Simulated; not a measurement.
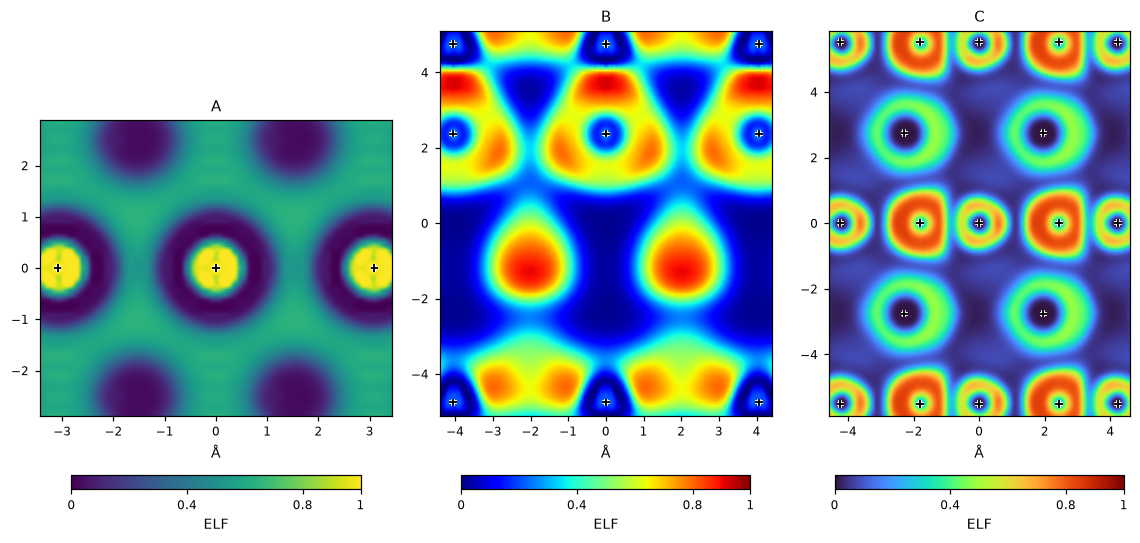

The ELF of 3 systems, each on a plane through atoms (crosses mark nuclei in the plane).

The calculation used DFT, PBEsol, PAW with the program's default frozen-core files, scalar-relativistic.

System 1: Li, the (010) plane of the conventional cell. Space group P6₃/mmc.

```
Li
1.0
     3.09012    0.00000    0.00000
    -1.54506    2.67612    0.00000
     0.00000    0.00000    5.05882
Li
2
Direct
  0.33333 0.66667 0.25000
  0.66667 0.33333 0.75000
```

System 2: TiPbO3, the (11̄0) plane of the conventional cell. Space group P4mm; changed on purpose from its base cell (zz strain of +2 %, PAW files); not relaxed (largest force 0.5 eV/Å); computed pressure about −4 GPa in this cell; computed without spin polarisation.

```cif
data_structure
_symmetry_space_group_name_H-M 'P 1'
_symmetry_Int_Tables_number 1
_cell_length_a 3.8992
_cell_length_b 3.8992
_cell_length_c 4.2329
_cell_angle_alpha 90.000
_cell_angle_beta 90.000
_cell_angle_gamma 90.000
_cell_volume 64.36
loop_
_atom_site_label
_atom_site_type_symbol
_atom_site_fract_x
_atom_site_fract_y
_atom_site_fract_z
_atom_site_occupancy
Ti1 Ti 0.50000 0.50000 0.53820 1
Pb1 Pb 0.00000 0.00000 0.00000 1
O1 O 0.50000 0.50000 0.11300 1
O2 O 0.50000 0.00000 0.61500 1
O3 O 0.00000 0.50000 0.61500 1
```

System 3: AlAs, the (100) plane of the conventional cell. Space group R3m; changed on purpose from its base cell (equal xy, yz and zx shear strains of -3 %, PAW files); not relaxed (largest force 0.5 eV/Å).

```
Al As
1.0
     2.87286    0.00000   -2.87286
    -2.87286    2.87286    0.00000
     5.49098    5.49098    5.49098
Al As
3 3
Direct
  0.00000 0.00000 0.00000
  0.66667 0.33333 0.33333
  0.33333 0.66667 0.66667
  0.66667 0.33333 0.08333
  0.33333 0.66667 0.41667
  0.00000 0.00000 0.75000
```

Question: Match each panel to its system.

Answer: Panel A is system 1, Li: the plane holds Li. Li–Li (3.09 Å): the ELF reaches about 0.55 near the midpoint. Panel B is system 3, AlAs: the plane holds Al and As. Al–As (2.38 Å): the ELF peaks at about 0.90 between the atoms: localised, covalent bonding. Panel C is system 2, TiPbO3: the plane holds Ti, Pb and O. Ti–O (1.80 Å): the ELF peaks at about 0.80 in the valence shell of O, 0.5 Å from its nucleus, and is about 0.30 at the midpoint: no shared electron pair shows on this line.

Run times: 3 timed runs behind this (inputs of 2 to 5 atoms) needed 3.1 to 12 s of wall time each, on 1 to 2 threads of Arm Neoverse V1 or Arm Neoverse V2. Launch command of the longest: `dft run input.yaml --threads 2 --pin off --max-ram 8192MiB --backend cpu --events-out ev --progress --plain --runs-dir out`. The hosts were shared, so the times are rough. The program was a development build.
